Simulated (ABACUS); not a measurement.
## Energy of MgCo3C along an even scaling of the cell

System: MgCo3C (Pm-3m, 5 atoms in the cell).
Method: Kohn-Sham DFT of a periodic cell, PBE, PseudoDojo NC SR 0.4.1 PBE standard, spin-polarised (ABACUS 3.10.1).

The 7 runs differ only in the geometry, by an even scaling of the cell at fixed fractional positions. The structure derives from a Materials Project entry.

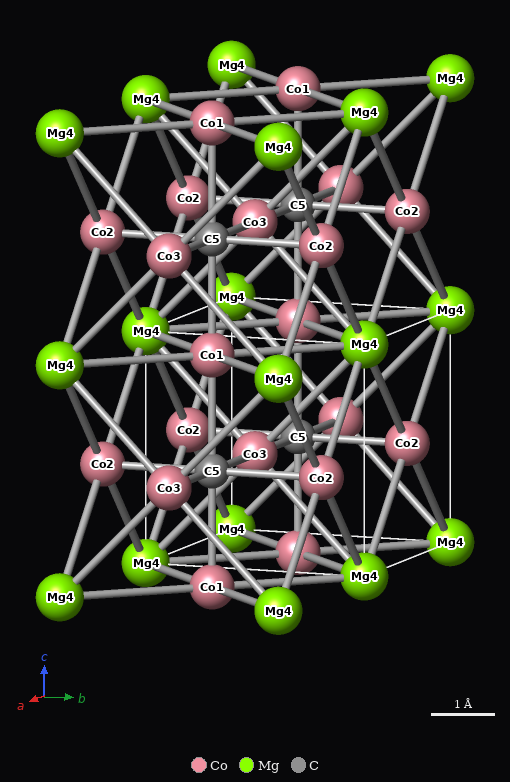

Figure 1. The structure of run 4 (ball-and-stick view of the cell of the calculation, repeated 2 × 1 × 2, seen slightly off an axis; atoms are numbered from 1 in the order of the input).

### Input file of run 4
```
INPUT_PARAMETERS
suffix              MgCo3C
calculation         scf
basis_type          pw
pseudo_dir          ./
symmetry            1
dft_functional      pbe
ecutwfc             97
pseudo_rcut         10
nspin               2
nbands              43
ks_solver           dav
smearing_method     fd
smearing_sigma      0.00367493
scf_thr             1e-08
scf_nmax            100
mixing_type         broyden
mixing_beta         0.4
cal_force           1
cal_stress          1
kpar                4
```

### File STRU of run 4
```
ATOMIC_SPECIES
Co 58.9332 Co.upf
Mg 24.3050 Mg.upf
C 12.0110 C.upf

LATTICE_CONSTANT
1.8897261246

LATTICE_VECTORS
3.7623902900 0.0000000000 0.0000000000
0.0000000000 3.7623902900 0.0000000000
0.0000000000 0.0000000000 3.7623902900

ATOMIC_POSITIONS
Direct

Co
0.0
3
0.5000000000 0.5000000000 0.0000000000 1 1 1 mag 2
0.5000000000 0.0000000000 0.5000000000 1 1 1 mag 2
0.0000000000 0.5000000000 0.5000000000 1 1 1 mag 2

Mg
0.0
1
0.0000000000 0.0000000000 0.0000000000 1 1 1 mag 0

C
0.0
1
0.5000000000 0.5000000000 0.5000000000 1 1 1 mag 0
```

### File KPT of run 4
```
K_POINTS
0
Gamma
7 7 7 0 0 0
```

Command:
```bash
OMP_NUM_THREADS=1 mpirun -np 4 abacus > log
```

Run 2 differs from it as follows:
```diff
-3.7623902900 0.0000000000 0.0000000000
-0.0000000000 3.7623902900 0.0000000000
-0.0000000000 0.0000000000 3.7623902900
+3.7115409446 0.0000000000 0.0000000000
+0.0000000000 3.7115409446 0.0000000000
+0.0000000000 0.0000000000 3.7115409446
```

### Results, with one run withheld

```csv
run,volume per atom (Å³),"free energy per atom, from the lowest run given (meV)",pressure (GPa)
1,10.013,34.27,16.16
2,10.226,?,?
3,10.439,5.13,6.01
4,10.652,0.00,1.69
5,10.865,0.32,−2.19
6,11.078,5.52,−5.66
7,11.291,15.10,−8.77
```

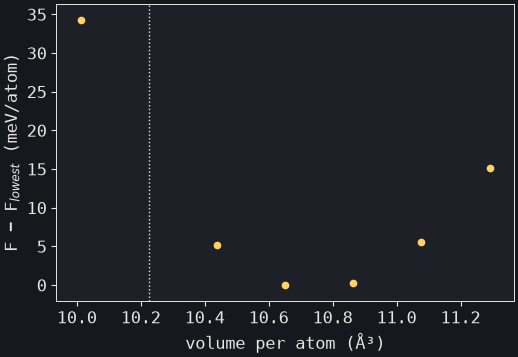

Figure 2. Free energy per atom of the runs given; the dotted line marks run 2.

Fit the runs given and predict run 2.

A cubic polynomial in V^(−2/3) (the Birch–Murnaghan form), fitted to the 6 runs given, misses them by under 0.01 meV per atom. With x = V^(−2/3) − 0.20582 Å⁻², it reads F = −0.42301 + 315.25 x + 3.5247e+05 x² + 3.9133e+05 x³ (meV per atom). At run 2 it gives 16.32 meV per atom, and the run itself gives 16.32. The slope of the fit gives a pressure −dF/dV of 10.87 GPa there, and the run prints 10.82 GPa. The two needn't agree exactly: the fit is approximate, and the printed stress carries an error of its own. The fit has its minimum at 10.745 Å³ per atom, where V d²F/dV² gives 197 GPa: the bulk modulus at this level, since symmetry fixes the shape and the positions.

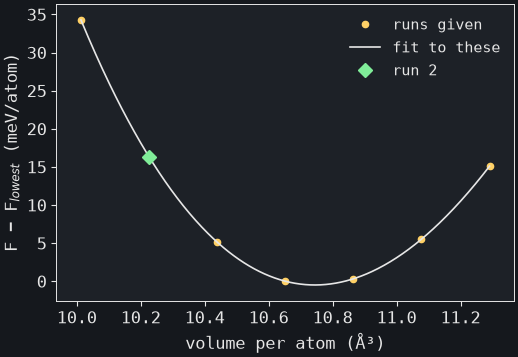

Figure 3. The fit and the withheld run.

### Some lines of the output (run 2)
```
[...]
 E_Fermi        1.1882871039         16.1674754732
 E_Fermi        1.1956304766         16.2673871844
 E_Fermi        1.1941379417         16.2470802046
 E_Fermi        1.1952184401         16.2617811395
 E_Fermi        1.1949205384         16.2577279794
 E_Fermi        1.1948310190         16.2565100060
 E_Fermi        1.1948493759         16.2567597643
 E_Fermi        1.1948320494         16.2565240255
 E_KS(sigma->0) -1049.0724567167     -14273.3630262049
 E_Fermi        1.1948331769         16.2565393659
 final etot is -14273.374448 eV
 EFERMI = 16.256539366 eV
 TOTAL-PRESSURE: 108.160058 KBAR
 !FINAL_ETOT_IS -14273.3744478346416145 eV
```

Time and hardware: 7 timed runs behind this (PBE equation of state; inputs of 5 atoms) took 53 to 84 s of wall time each (median 62 s), on 4 MPI ranks of Intel Xeon Platinum 8488C (Sapphire Rapids). The hosts were shared with other jobs, which can slow a run.
